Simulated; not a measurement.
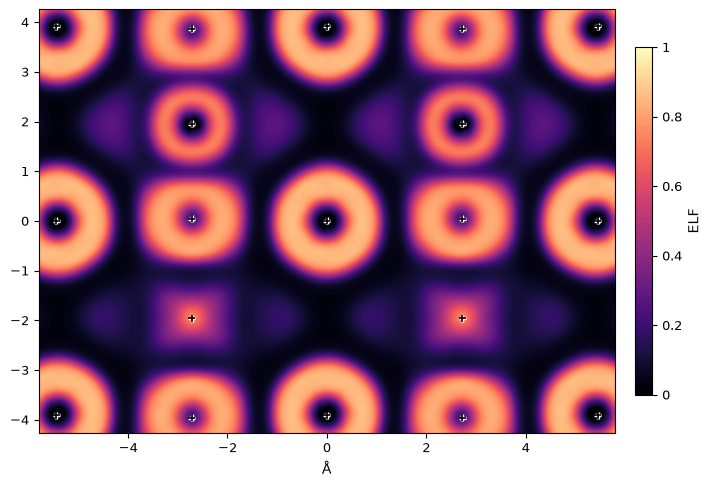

The ELF on a plane through atoms (crosses mark nuclei in the plane).

Method: DFT PBEsol, scalar-relativistic, plane waves, PAW.

Candidates:
A. Si$_{7}$Ge, a = 5.19 Å, b = 5.19 Å, c = 5.19 Å, α = 90.00°, β = 90.00°, γ = 90.00°. Space group P-43m; a structure from a database of computed crystals, not necessarily the ambient phase; changed on purpose from its base cell (strain -0.050 along x and y, -0.050 along z, atoms carried along); computed pressure about 19 GPa in this cell.
B. Sr$_{2}$NiWO$_{6}$, a = 5.45 Å, b = 5.45 Å, c = 7.83 Å, α = 90.00°, β = 90.00°, γ = 90.00°. Space group I4/m; changed on purpose from its base cell (volume × 0.97, shape and atoms relaxed); computed pressure about 5 GPa in this cell; spin-polarised.

**Which candidate gave the map?**

Candidate B: Sr$_{2}$NiWO$_{6}$ on the (100) plane of the conventional cell, which holds Sr, Ni, W and O. W–O (1.91 Å): the ELF peaks at about 0.80 in the valence shell of O, 0.6 Å from its nucleus, and drops to about 0.25 between the two atoms. Ni–O (2.00 Å): the ELF peaks at about 0.85 in the valence shell of O, 0.6 Å from its nucleus, and is about 0.15 at the midpoint (no shared electron pair shows on this line).

Wall-clock times: PBEsol single point (8 atoms), 4.9 s on 2 threads of Arm Neoverse V2; PBEsol fixed-volume relaxation (10 atoms), 2.2 min on 2 threads of Intel Xeon Platinum 8488C (Sapphire Rapids). Each time covers all that its run computed. The hosts were shared with other jobs. The program was a development build.
